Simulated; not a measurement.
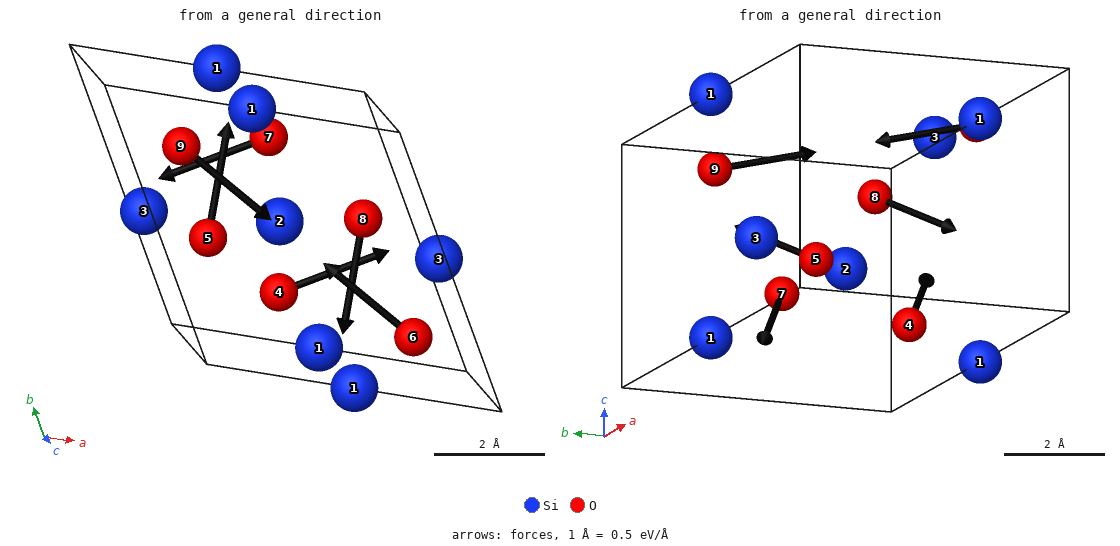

Crystal structure, spheres-only style, seen from two general directions. Lines trace the edges of the simulation cell. The arrows are the computed forces on the atoms.

System: SiO$_{2}$. Setup: DFT PBE, scalar-relativistic, plane waves, PAW; wavefunction cutoff 420 eV, k-grid 6×6×4, Gaussian smearing of 0.05 eV, no spin polarisation.

Could this be the end point of a relaxation?

No. The atoms still feel forces of up to about 0.92 eV/Å, far above a usual threshold of 0.01 to 0.03 eV/Å.

The structure comes from a measured structure from the Crystallography Open Database. The cell was then strained or its atoms displaced on purpose. A calculation with the program used it as input.

Time and hardware: the PBE single point behind this (9 atoms in its input) took 2.9 s of wall time on 2 threads of Intel Xeon at 2.6 GHz (Ice Lake), with a peak memory of 0.41 GiB. The host was shared, and the program was a development build.
